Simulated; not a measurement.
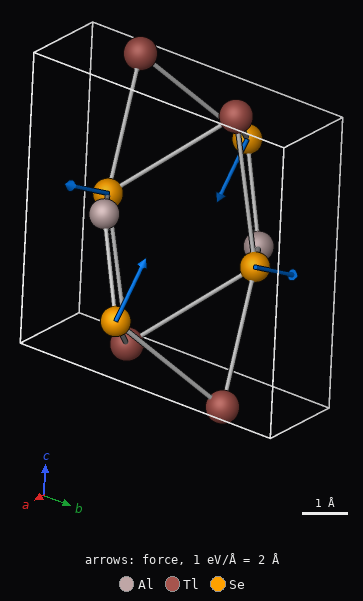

Starting geometry of crystalline AlTlSe2 (set up in I4/mcm) with the computed forces as blue arrows. Style: ball-and-stick. Shown: the cell of the calculation, slightly off an axis.

Level of theory: DFT PBE+D3(BJ), scalar-relativistic, plane waves, PAW. (plane-wave cutoff 420 eV; k-point mesh 8 × 8 × 8; occupations gaussian; smearing width 0.02 eV; no spin polarisation; cell and atoms relaxed; force threshold 0.005 eV/Å; at most 80 steps)

Q: Is this structure relaxed? If not, where do the atoms go?

A: It isn't relaxed: the largest force vector, on Se atoms, is 0.82 eV/Å. The atoms end up moving mostly along the starting forces (cosine between the two patterns 1.00). The energy falls by 0.144 eV per cell of the calculation in 3 accepted moves (4 points after the start). Largest force component: 0.58 eV/Å at the start, 0.0016 eV/Å at the end. The pressure goes from −2.33 to 0.00 GPa. At 1 point the geometry stayed and the basis and grid were re-selected for the new cell (energy shift of 0.7 meV per cell of the calculation at most each time). The largest moves relative to the cell, 0.060 Å, are those of Se atoms. Tl and Al stay in place. The drawn cell changes as follows: a = b = c 6.562 → 6.504 Å (−0.9 %), α 103.4° → 103.8°, β 103.4° → 103.8°, γ 122.4° → 121.6°; the volume changes by −2.2 %. Some distances before and after: Al–Se 2.485 → 2.424 Å, Se–Tl 3.418 → 3.404 Å. Among the angles between lasting bonds that change: Se–Al–Se 101.0° → 98.2°, Al–Se–Al 79.0° → 81.8°. The space group stays I4/mcm (No. 140). The run took 47 s on 4 threads of Arm Neoverse V2, with other jobs on the host, peak memory 0.96 GiB.
